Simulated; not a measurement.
# Zr3N4: the cell at several levels of theory, part 3 of 3

Plane waves. Earlier steps stand in the parts before.

## Step 4: PBEsol: cell and atoms

The cell of step 2 is the starting point.

Input file input.yaml:

```yaml
crystal:
  lattice:
    - [-3.3913169641, 3.3913169641, 3.3913169641]
    - [3.3913169641, -3.3913169641, 3.3913169641]
    - [3.3913169641, 3.3913169641, -3.3913169641]
  atoms:
    - { symbol: Zr, position: [0.875, 0.125, 0.75] }
    - { symbol: Zr, position: [0.375, 0.25, 0.625] }
    - { symbol: Zr, position: [0.125, 0.75, 0.875] }
    - { symbol: Zr, position: [0.75, 0.875, 0.125] }
    - { symbol: Zr, position: [0.25, 0.625, 0.375] }
    - { symbol: Zr, position: [0.625, 0.375, 0.25] }
    - { symbol: "N", position: [0.6339043421, 0.6339043421, 0.6339043421] }
    - { symbol: "N", position: [0.5, 0.0, 0.3660956579] }
    - { symbol: "N", position: [0.0, 0.3660956579, 0.5] }
    - { symbol: "N", position: [0.3660956579, 0.5, 0.0] }
    - { symbol: "N", position: [0.0, 0.8660956579, 0.5] }
    - { symbol: "N", position: [0.8660956579, 0.5, 0.0] }
    - { symbol: "N", position: [0.1339043421, 0.1339043421, 0.1339043421] }
    - { symbol: "N", position: [0.5, 0.0, 0.8660956579] }
kpoints:
  mp_grid: { grid: [6, 6, 6] }
hamiltonian:
  xc: pbesol
scf:
  occupations: { method: fermi_dirac, width: 0.02 }
relax:
  f_tol: 0.005
  cell: {}
```

The program printed:

```text
Engine: dft, x86_64-unknown-linux-gnu
Pseudopotentials: kind: paw
Pseudopotential: Zr, paw, valence charge 12, recommended cutoff 420 eV (normal), Zr.paw
Pseudopotential: N, paw, valence charge 5, recommended cutoff 420 eV (normal), N.paw
Functional definition: PBEsol
  exchange = pbesol_x
  correlation = pbesol_c
Crystal: 14 atoms, lattice volume = 156.015 Å³
Basis set: ecut = 420 eV, 3055 PW (Γ), exchange–correlation on 80×80×80 points (8 copies of the dense FFT grid, shifted against one another)
Bands: 70, of which v1, the nominal top of the filled ones, is band 56 counted from 1 (55 counted from 0)
Symmetry: 24 space group operations
Space group: I-43d (ITA 220), of the structure as read, at distance tolerance 5.4e-5 Å
k-points: 16 of 216 (time reversal used)
Non-local potential: Zr, projectors of the file, l = 0: 3, l = 1: 2, l = 2: 2, l = 3: 2
Non-local potential: N, projectors of the file, l = 0: 2, l = 1: 2, l = 2: 1
PAW form: soft (Blöchl's): semilocal exchange-correlation on the pseudo side does not see the compensation charge
PAW frozen core: Zr, regenerated for the run's functional, and the local potential with it (the file was generated under x = pbe(κ = 0.804, μ = 0.2195149727645171), c = pbe(β = 0.06672455060314922))
PAW frozen core: N, regenerated for the run's functional, and the local potential with it (the file was generated under x = pbe(κ = 0.804, μ = 0.2195149727645171), c = pbe(β = 0.06672455060314922))
PAW one-centre angular grid: Zr, 590 points (default); XC on 64 Gauss nodes
PAW one-centre angular grid: N, 110 points (default); XC on 64 Gauss nodes
Initial density: superposition of atomic densities (neutral atoms: chi_scale 0, normalization atom), corrected by the library's trained network
Initial wavefunctions: pseudopotential atomic-orbital guess
Functional: x = pbesol(κ = 0.804, μ = 0.12345679012345678), c = pbesol(β = 0.046)
SCF iter   1: F=—  HF=-27823.104356 eV  |F-HF|=—  |Δ(HF+E_count)|=         —  Δρ=1.48e-2  dr2=3.32e-1  ethr=1.77e-3  ⟨swp⟩=5.1  Hψ=4058  notcnv=0  defer=10
preconditioner: auto → Resta (q_TF=auto, 2.582 Å⁻¹)  ε∞=4.2  [insulator: Δε(μ)=0.485 eV  Ē_g=16.520 eV  σ=0.020 eV  W_gap=1.00  n_scr=42 (ndim 8)  ℏωp=29.7 eV  f_vac=0.000  D(μ)=0.00/eV (n_scr^D=0)  ε∞_Penn≈4.2]
SCF iter   2: F=—  HF=-27823.034010 eV  |F-HF|=—  |Δ(HF+E_count)|=   7.03e-2  Δρ=4.34e-3  dr2=2.73e-2  ethr=2.97e-4  ⟨swp⟩=2.0  Hψ=1898  notcnv=0  defer=133
SCF iter   3: F=—  HF=-27823.029101 eV  |F-HF|=—  |Δ(HF+E_count)|=   4.91e-3  Δρ=1.94e-3  dr2=3.13e-3  ethr=2.43e-5  ⟨swp⟩=2.0  Hψ=1580  notcnv=0  defer=133
SCF iter   4: F=—  HF=-27823.028970 eV  |F-HF|=—  |Δ(HF+E_count)|=   1.32e-4  Δρ=2.57e-4  dr2=5.10e-5  ethr=2.80e-6  ⟨swp⟩=2.0  Hψ=1858  notcnv=0  defer=133
SCF iter   5: F=—  HF=-27823.028738 eV  |F-HF|=—  |Δ(HF+E_count)|=   2.32e-4  Δρ=2.01e-5  dr2=3.77e-7  ethr=4.55e-8  ⟨swp⟩=2.8  Hψ=1874  notcnv=0  defer=133
SCF iter   6: F=-27823.028738 eV  HF=-27823.028738 eV  |F-HF|=2.29e-9  |Δ(HF+E_count)|=   8.72e-8  Δρ=2.73e-6  dr2=6.21e-9  ethr=8.93e-11  ⟨swp⟩=3.9  Hψ=3219  notcnv=0
SCF 1 converged in 6 iterations: F = -27823.028738 eV  dr2 = 6.21e-9
relax step   1: F+E_penalty+E_count = -27823.02873781 eV  Δ(F+E_penalty+E_count) = +0.000e0 eV  max|allowed force component| = 3.601e-3 eV/Å  Δτ_max = 0.0000 Å  P = -7.429 GPa  Ω = 156.015 Å³  (6 SCF iters, dr2 threshold 1.00e-7 eV, accepted)
Crystal: 14 atoms, lattice volume = 148.153 Å³
Basis set: ecut = 420 eV, 2899 PW (Γ), exchange–correlation on 80×80×80 points (8 copies of the dense FFT grid, shifted against one another)
Initial density: handed on by an earlier stage of this run
Initial wavefunctions: those handed on with the density
iter 1 solved again at ethr=9.03e-5 eV; its pass at ethr=3.10e-3 eV (dr2=1.01e-1 eV) is discarded
SCF iter   1: F=—  HF=-27823.144484 eV  |F-HF|=—  |Δ(HF+E_count)|=         —  Δρ=8.41e-3  dr2=1.03e-1  ethr=9.03e-5  ⟨swp⟩=4.1  Hψ=4675  notcnv=0
preconditioner: auto → Resta (q_TF=auto, 2.604 Å⁻¹)  ε∞=4.3  [insulator: Δε(μ)=0.728 eV  Ē_g=16.811 eV  σ=0.020 eV  W_gap=1.00  n_scr=42 (ndim 8)  ℏωp=30.5 eV  f_vac=0.000  D(μ)=0.00/eV (n_scr^D=0)  ε∞_Penn≈4.3]
SCF iter   2: F=—  HF=-27823.123337 eV  |F-HF|=—  |Δ(HF+E_count)|=   2.11e-2  Δρ=2.65e-3  dr2=8.57e-3  ethr=9.03e-5  ⟨swp⟩=3.2  Hψ=1958  notcnv=0
SCF iter   3: F=—  HF=-27823.121836 eV  |F-HF|=—  |Δ(HF+E_count)|=   1.50e-3  Δρ=1.32e-3  dr2=1.74e-3  ethr=7.65e-6  ⟨swp⟩=2.1  Hψ=1716  notcnv=0
SCF iter   4: F=—  HF=-27823.121513 eV  |F-HF|=—  |Δ(HF+E_count)|=   3.23e-4  Δρ=1.90e-4  dr2=3.89e-5  ethr=1.56e-6  ⟨swp⟩=2.2  Hψ=2021  notcnv=0
SCF iter   5: F=—  HF=-27823.121315 eV  |F-HF|=—  |Δ(HF+E_count)|=   1.98e-4  Δρ=1.76e-5  dr2=4.88e-7  ethr=1.25e-9  ⟨swp⟩=3.0  Hψ=4559  notcnv=0
SCF iter   6: F=-27823.121315 eV  HF=-27823.121315 eV  |F-HF|=4.66e-10  |Δ(HF+E_count)|=   6.47e-8  Δρ=3.09e-6  dr2=1.18e-8  ethr=4.36e-10  ⟨swp⟩=1.4  Hψ=3431  notcnv=0
SCF 2 converged in 6 iterations: F = -27823.121315 eV  dr2 = 1.18e-8
relax step   2: F+E_penalty+E_count = -27823.12131479 eV  Δ(F+E_penalty+E_count) = -9.258e-2 eV  max|allowed force component| = 1.201e-1 eV/Å  Δτ_max = 0.0210 Å  P = +6.032 GPa  Ω = 148.153 Å³  energy of the carried Pulay correction = +2.537e-2 eV  (6 SCF iters, dr2 threshold 1.40e-6 eV, accepted)
Crystal: 14 atoms, lattice volume = 151.213 Å³
iter 1 solved again at ethr=1.63e-5 eV; its pass at ethr=3.10e-3 eV (dr2=1.82e-2 eV) is discarded
SCF iter   1: F=—  HF=-27823.170104 eV  |F-HF|=—  |Δ(HF+E_count)|=         —  Δρ=3.51e-3  dr2=1.88e-2  ethr=1.63e-5  ⟨swp⟩=2.0  Hψ=4634  notcnv=0
preconditioner: auto → Resta (q_TF=auto, 2.595 Å⁻¹)  ε∞=4.3  [insulator: Δε(μ)=0.616 eV  Ē_g=16.686 eV  σ=0.020 eV  W_gap=1.00  n_scr=42 (ndim 8)  ℏωp=30.2 eV  f_vac=0.000  D(μ)=0.00/eV (n_scr^D=0)  ε∞_Penn≈4.3]
SCF iter   2: F=—  HF=-27823.166268 eV  |F-HF|=—  |Δ(HF+E_count)|=   3.84e-3  Δρ=1.03e-3  dr2=1.54e-3  ethr=1.63e-5  ⟨swp⟩=2.1  Hψ=1854  notcnv=0
SCF iter   3: F=—  HF=-27823.166015 eV  |F-HF|=—  |Δ(HF+E_count)|=   2.54e-4  Δρ=4.53e-4  dr2=2.30e-4  ethr=1.37e-6  ⟨swp⟩=2.0  Hψ=1503  notcnv=0
SCF iter   4: F=—  HF=-27823.165747 eV  |F-HF|=—  |Δ(HF+E_count)|=   2.67e-4  Δρ=6.89e-5  dr2=5.12e-6  ethr=2.06e-7  ⟨swp⟩=3.0  Hψ=2271  notcnv=0
SCF iter   5: F=-27823.165748 eV  HF=-27823.165748 eV  |F-HF|=3.90e-8  |Δ(HF+E_count)|=   3.81e-7  Δρ=7.37e-6  dr2=9.12e-8  ethr=1.25e-9  ⟨swp⟩=3.9  Hψ=3237  notcnv=0
SCF 3 converged in 5 iterations: F = -27823.165748 eV  dr2 = 9.12e-8
relax step   3: F+E_penalty+E_count = -27823.16574777 eV  Δ(F+E_penalty+E_count) = -4.443e-2 eV  max|allowed force component| = 6.125e-2 eV/Å  Δτ_max = 0.0025 Å  P = +0.089 GPa  Ω = 151.213 Å³  energy of the carried Pulay correction = +1.534e-2 eV  (5 SCF iters, dr2 threshold 1.40e-6 eV, accepted)
[... 9 lines left out ...]
relax step   4: F+E_penalty+E_count = -27823.17816512 eV  Δ(F+E_penalty+E_count) = -1.242e-2 eV  max|allowed force component| = 1.280e-2 eV/Å  Δτ_max = 0.0215 Å  P = +0.032 GPa  Ω = 150.752 Å³  energy of the carried Pulay correction = +1.684e-2 eV  (5 SCF iters, dr2 threshold 2.34e-7 eV, accepted)
[... 10 lines left out ...]
relax step   5: F+E_penalty+E_count = -27823.17897200 eV  Δ(F+E_penalty+E_count) = -8.069e-4 eV  max|allowed force component| = 8.861e-4 eV/Å  Δτ_max = 0.0056 Å  P = +0.019 GPa  Ω = 150.640 Å³  energy of the carried Pulay correction = +1.720e-2 eV  (6 SCF iters, dr2 threshold 1.02e-8 eV, accepted)
[... 9 lines left out ...]
relax step   6: F+E_penalty+E_count = -27823.16460714 eV  Δ(F+E_penalty+E_count) = +1.436e-2 eV  max|allowed force component| = 4.701e-4 eV/Å  Δτ_max = 0.0000 Å  P = -0.140 GPa  Ω = 150.640 Å³  stress off target by 1.40e-1 GPa  SCF on the basis re-selected at this cell (its energy is not comparable with the rows above)  (5 SCF iters)
[... 9 lines left out ...]
relax step   7: F+E_penalty+E_count = -27823.16489771 eV  Δ(F+E_penalty+E_count) = -2.906e-4 eV  max|allowed force component| = 4.934e-5 eV/Å  Δτ_max = 0.0004 Å  P = -0.004 GPa  Ω = 150.561 Å³  energy of the carried Pulay correction = +2.561e-4 eV  (4 SCF iters, dr2 threshold 4.91e-8 eV, accepted)
iter 1 solved again at ethr=1.64e-8 eV; its pass at ethr=3.10e-3 eV (dr2=1.84e-5 eV) is discarded
SCF iter   1: F=—  HF=-27823.164893 eV  |F-HF|=—  |Δ(HF+E_count)|=         —  Δρ=5.10e-6  dr2=3.08e-8  ethr=1.64e-8  ⟨swp⟩=3.3  Hψ=7489  notcnv=0
preconditioner: auto → Resta (q_TF=auto, 2.597 Å⁻¹)  ε∞=4.3  [insulator: Δε(μ)=0.754 eV  Ē_g=16.708 eV  σ=0.020 eV  W_gap=1.00  n_scr=42 (ndim 8)  ℏωp=30.3 eV  f_vac=0.000  D(μ)=0.00/eV (n_scr^D=0)  ε∞_Penn≈4.3]
SCF iter   2: F=—  HF=-27823.164898 eV  |F-HF|=—  |Δ(HF+E_count)|=   4.73e-6  Δρ=2.98e-6  dr2=1.02e-8  ethr=2.75e-11  ⟨swp⟩=2.3  Hψ=1626  notcnv=0
SCF iter   3: F=—  HF=-27823.164898 eV  |F-HF|=—  |Δ(HF+E_count)|=   1.11e-9  Δρ=1.44e-6  dr2=3.44e-9  ethr=9.14e-12  ⟨swp⟩=2.4  Hψ=1749  notcnv=0
SCF iter   4: F=-27823.164898 eV  HF=-27823.164898 eV  |F-HF|=7.28e-12  |Δ(HF+E_count)|=  7.46e-10  Δρ=1.75e-7  dr2=2.90e-11  ethr=1.00e-12  ⟨swp⟩=3.2  Hψ=4103  notcnv=0
SCF 8 converged in 4 iterations: F = -27823.164898 eV  dr2 = 2.90e-11
relax step   8: F+E_penalty+E_count = -27823.16489771 eV  Δ(F+E_penalty+E_count) = -3.904e-9 eV  max|allowed force component| = 7.461e-5 eV/Å  Δτ_max = 0.0000 Å  P = -0.005 GPa  Ω = 150.561 Å³  stress off target by 4.64e-3 GPa  SCF on the basis re-selected at this cell (its energy is not comparable with the rows above)  (4 SCF iters)
basis re-selected at this cell: Δ(F+E_penalty+E_count) = -3.904e-9 eV, ΔP = -0.001 GPa vs the last step (what re-selecting the basis moved, of the pressure what is left beyond the Pulay correction that the steps carried, after the strain that the cell walked since its last selection, with what the two solves' SCF thresholds leave and, on support functions, any second-order correction that the steps lacked; it is no measure of the basis error at this ecutwfc). This SCF's stress stands 4.64e-3 GPa from its target on what of the cell is left free (relax.cell.stress_tol is 5.00e-2 GPa) and its largest allowed force component is 7.46e-5 eV/Å (relax.f_tol is 5.00e-3 eV/Å): within both
SCF converged after 4 iterations
Free energy (F): -27823.164898 eV
Harris-Foulkes:  -27823.164898 eV  (|F-HF|=7.28e-12)
Internal energy: -27823.164898 eV  (E = F + TS)
E sigma→0 (E₀):  -27823.164898 eV
Fermi energy:    16.754942 eV
--- Per-component energies (eV) ---
  E_band       = -59.700607
  E_kinetic    = 3064.351429
  E_local      = -3747.735181  (includes V_loc(G=0)·N_el)
  E_nonlocal   = 835.382584
  E_hartree    = 1096.979588
  E_xc         = -1456.544002
  E_vxc        = -1773.462156  (∫ρ·V_xc dr)
  E_paw        = -18372.282358  (= ΣΔE_a)
  E_vpaw       = -632.197427  (= ΣTr[D̂ρ^β])
  E_aug_tail   = 0.000903  (compensation charges beyond the density's cutoff)
  E_ewald      = -9244.536974
  E_core_change = 1.219113  (= ΣΔE_core)
  E_smearing   = -0.000000  (= −TS)
  E_closure    = 0.000000  (closes the sum)
  Σ components = -27823.164898   (vs F -27823.164898, Δ=0.00e0)
--- Forces (eV/Å), atoms counted from 1 ---
  atom   1  Zr    -0.00000000     0.00000000     0.00000000
  atom   2  Zr    -0.00000000     0.00000000    -0.00000000
  atom   3  Zr    -0.00000000     0.00000000    -0.00000000
  atom   4  Zr     0.00000000    -0.00000000     0.00000000
  atom   5  Zr     0.00000000     0.00000000     0.00000000
  atom   6  Zr    -0.00000000    -0.00000000    -0.00000000
  atom   7  N     -0.00007461    -0.00007461    -0.00007461
  atom   8  N      0.00007461     0.00007461    -0.00007461
  atom   9  N      0.00007461    -0.00007461     0.00007461
  atom  10  N     -0.00007461     0.00007461     0.00007461
  atom  11  N      0.00007461    -0.00007461     0.00007461
  atom  12  N     -0.00007461     0.00007461     0.00007461
  atom  13  N     -0.00007461    -0.00007461    -0.00007461
  atom  14  N      0.00007461     0.00007461    -0.00007461
  max |Σ_I F_I| component: 8.94e-17 eV/Å
--- Stress (GPa, compression-positive) ---
       -0.004637      -0.000000       0.000000
        0.000000      -0.004637       0.000000
        0.000000       0.000000      -0.004637
  P = ⅓ Tr σ = -0.0046 GPa (-0.046 kbar)
--- Band table (eV; the first three rows and the last of 16) ---
  k-point 0: bands = ["-32.0138", "-31.8570", "-31.8570", "-31.8570", "-31.8055", "-31.8055", "-10.6360", "-10.6360", "-10.6360", "-10.5236", "-10.5236", "-10.5236", "-10.4523", "-9.9876", "-9.9876", "-9.9876", "-9.9028", "-9.9028", "-9.6641", "-9.6641", "-9.6641", "-9.6531", "-9.6531", "-9.6531", "1.0804", "2.1856", "3.7352", "3.7352", "3.7352", "3.7569", "3.7569", "3.7569", "10.6410", "10.6410", "10.6410", "10.6704", "10.6704", "11.4095", "11.4095", "12.0444", "12.9758", "12.9758", "12.9758", "13.6136", "13.9668", "13.9668", "13.9668", "14.8309", "14.8309", "14.8309", "15.0810", "15.0810", "15.0810", "16.3707", "16.3707", "16.3707", "17.1247", "17.1247", "17.7499", "17.7499", "17.7499", "19.8045", "19.8045", "19.8045", "20.9067", "20.9067", "20.9067", "21.2941", "21.2941", "21.2941"]
  k-point 1: bands = ["-32.0021", "-31.8637", "-31.8588", "-31.8583", "-31.8083", "-31.8052", "-10.6770", "-10.6665", "-10.6025", "-10.5778", "-10.4335", "-10.4311", "-10.3619", "-10.1044", "-10.0312", "-9.9836", "-9.8567", "-9.8066", "-9.7595", "-9.7071", "-9.7026", "-9.6699", "-9.6552", "-9.6406", "1.2798", "2.2602", "3.6018", "3.6050", "3.6535", "3.6840", "3.7222", "3.7549", "10.3002", "10.5234", "10.8975", "11.0947", "11.2102", "11.5713", "11.5993", "12.0580", "12.8246", "12.8707", "13.0170", "13.5281", "13.8811", "13.9040", "13.9143", "14.6097", "14.6693", "14.7459", "14.7579", "14.7883", "15.0803", "15.9193", "16.0786", "16.3230", "17.4984", "17.5909", "18.0012", "18.0496", "18.1185", "19.5269", "19.6334", "19.6968", "20.7318", "20.7905", "20.8781", "21.2739", "21.3476", "21.6584"]
  k-point 2: bands = ["-31.9704", "-31.8882", "-31.8619", "-31.8610", "-31.8102", "-31.8056", "-10.6924", "-10.6902", "-10.5410", "-10.5187", "-10.4193", "-10.2996", "-10.2058", "-10.1709", "-10.0580", "-10.0075", "-9.9637", "-9.8061", "-9.7921", "-9.7865", "-9.7621", "-9.6791", "-9.6616", "-9.6440", "1.8064", "2.4679", "3.2032", "3.2722", "3.5058", "3.5448", "3.6802", "3.7221", "10.4182", "10.7375", "11.3851", "11.4075", "11.5222", "12.0600", "12.1316", "12.2409", "12.5390", "12.5517", "12.8698", "13.5760", "13.6065", "13.7125", "13.8520", "14.0418", "14.3412", "14.3830", "14.4707", "14.5581", "15.1280", "15.2354", "15.4277", "16.0403", "18.1143", "18.3148", "18.4119", "18.6334", "18.8055", "19.4611", "19.7704", "20.0853", "20.5094", "20.8391", "20.9186", "21.0333", "21.3722", "21.4844"]
  k-point 15: bands = ["-31.8666", "-31.8666", "-31.8666", "-31.8666", "-31.8666", "-31.8666", "-10.4385", "-10.4385", "-10.4385", "-10.4385", "-10.4385", "-10.4385", "-10.3040", "-10.3040", "-9.8727", "-9.8727", "-9.8727", "-9.8727", "-9.8388", "-9.8388", "-9.8388", "-9.8388", "-9.8388", "-9.8388", "2.8770", "2.8770", "2.8770", "2.8770", "2.8770", "2.8770", "4.0895", "4.0895", "11.2274", "11.2274", "11.2274", "11.2274", "11.2274", "11.2274", "12.1100", "12.1100", "12.1100", "12.1100", "12.1100", "12.1100", "14.0009", "14.0009", "14.0009", "14.0009", "14.0009", "14.0009", "14.6740", "14.6740", "15.9763", "15.9763", "15.9763", "15.9763", "19.6511", "19.6511", "19.6511", "19.6511", "19.6511", "19.6511", "20.1997", "20.1997", "20.7240", "20.7240", "20.7240", "20.7240", "21.1290", "21.1290"]
--- Relaxed structure (6 steps of the walk, 6 accepted, 2 SCFs on fresh bases) ---
  F+E_penalty+E_count = -27823.16489771 eV   max|allowed force component| = 7.461e-5 eV/Å   (the final SCF, on the basis selected at the relaxed cell)
  cell:  # Å, volume = 150.5607 Å³
    - [-3.3513298237697793, 3.3513298237697793, 3.3513298237697793]
    - [3.3513298237697793, -3.3513298237697793, 3.3513298237697793]
    - [3.3513298237697793, 3.3513298237697793, -3.3513298237697793]
  atoms:
    - { symbol: Zr, position: [0.8750000000000001, 0.125, 0.7500000000000001] }
    - { symbol: Zr, position: [0.37500000000000006, 0.25000000000000006, 0.6250000000000001] }
    - { symbol: Zr, position: [0.125, 0.7500000000000001, 0.8750000000000001] }
    - { symbol: Zr, position: [0.7500000000000001, 0.8750000000000001, 0.125] }
    - { symbol: Zr, position: [0.25, 0.6250000000000002, 0.37500000000000006] }
    - { symbol: Zr, position: [0.6250000000000002, 0.3750000000000001, 0.25000000000000006] }
    - { symbol: N, position: [0.641750799854584, 0.641750799854584, 0.641750799854584] }
    - { symbol: N, position: [0.5, 0.0, 0.35824920014541584] }
    - { symbol: N, position: [0.0, 0.35824920014541595, 0.5] }
    - { symbol: N, position: [0.35824920014541584, 0.5, 0.0] }
    - { symbol: N, position: [0.0, 0.858249200145416, 0.4999999999999999] }
    - { symbol: N, position: [0.858249200145416, 0.4999999999999999, 0.0] }
    - { symbol: N, position: [0.14175079985458405, 0.14175079985458405, 0.14175079985458405] }
    - { symbol: N, position: [0.4999999999999999, 0.0, 0.858249200145416] }
```

Run time: 37 s. Hardware: 1 × NVIDIA H100 80GB HBM3 with 2 threads of AMD EPYC 7R13 (Zen 3), shared host; peak host memory 1.2 GiB.

The steps:

| step | energy change (meV/atom) | largest force (eV/Å) | pressure (GPa) | volume (Å³/atom) |
| --- | --- | --- | --- | --- |
| 1 | 0.0 | 0.0036 | -7.43 | 11.144 |
| 2 | -6.6 | 0.1201 | 6.03 | 10.582 |
| 3 | -9.8 | 0.0612 | 0.09 | 10.801 |
| 4 | -10.7 | 0.0128 | 0.03 | 10.768 |
| 5 | -10.7 | 0.0009 | 0.02 | 10.760 |
| 6 | -9.7 | 0.0005 | -0.14 | 10.760 |
| 7 | -9.7 | 0.0000 | 0.00 | 10.754 |
| 8 | -9.7 | 0.0001 | 0.00 | 10.754 |

Step 6 solves the same cell on a plane-wave basis chosen anew, so the energy can jump there without a move.

The table lists every geometry solved, with passes on a fresh basis, whose energies don't compare exactly with the rows above.

|  | before | after | change |
| --- | --- | --- | --- |
| a (Å) | 6.783 | 6.703 | -1.18 % |
| volume (Å³/atom) | 11.144 | 10.754 | -3.50 % |
| shortest distance (Å) | 2.232 | 2.232 | +0.00 % |
| space group | I-43d | I-43d | same |

## Step 5: The cells side by side

What follows sums up all 3 parts.

```
 level  a (Å)  volume (Å³/atom)  space group  SCF geometries
   PBE  6.783            11.144        I-43d               6
r2SCAN  6.776            11.110        I-43d               6
PBEsol  6.703            10.754        I-43d               8
```

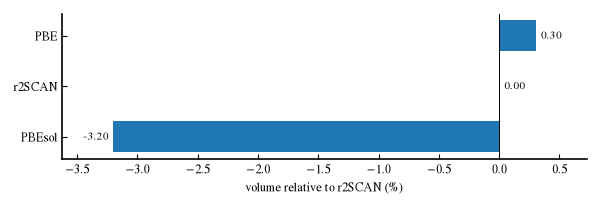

Relaxed volume of each level against r2SCAN.

**Reading.** From the start to the first minimum the volume moved by +0.3 %. The volume runs from PBEsol (least) to PBE (most), a spread of 3.6 %, or 1.2 % in length if all axes shared it alike.
